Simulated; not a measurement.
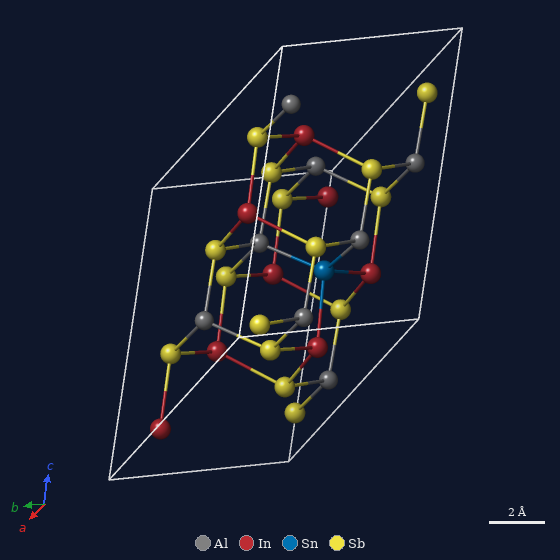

Drawn in the ball-and-stick manner and seen from a general direction. The supercell is drawn as a box. The host is AlInSb2, in a cell of 32 sites, and the cell is neutral.

Q: What defect is present?

A: Tin on an antimony site (a substitutional impurity). It is bonded to two Al and two In in a distorted tetrahedral arrangement (about 2.7 Å to Al, 2.9 Å to In).

All computed values are from DFT PBE, scalar-relativistic, plane waves, PAW. Settings: plane waves up to 420 eV, a 2×2×2 sampling of the Brillouin zone, Gaussian smearing of 0.02 eV, collinear spins.

Q: Does the calculation give a net moment?

A: No net moment in this solution.

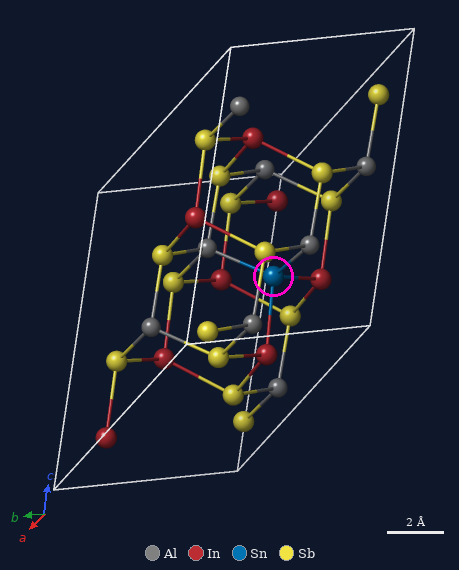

The same cell with a ring at the defect's site.

The atoms were relaxed in the host's cell with DFT PBE, scalar-relativistic, plane waves, PAW.

The PBE relaxation behind this (32 atoms in its input) took 7.9 min (wall time) on 4 threads of Arm Neoverse V1, with a peak memory of 4.5 GiB. The machine was shared, so the time is rough. The program was a development build.
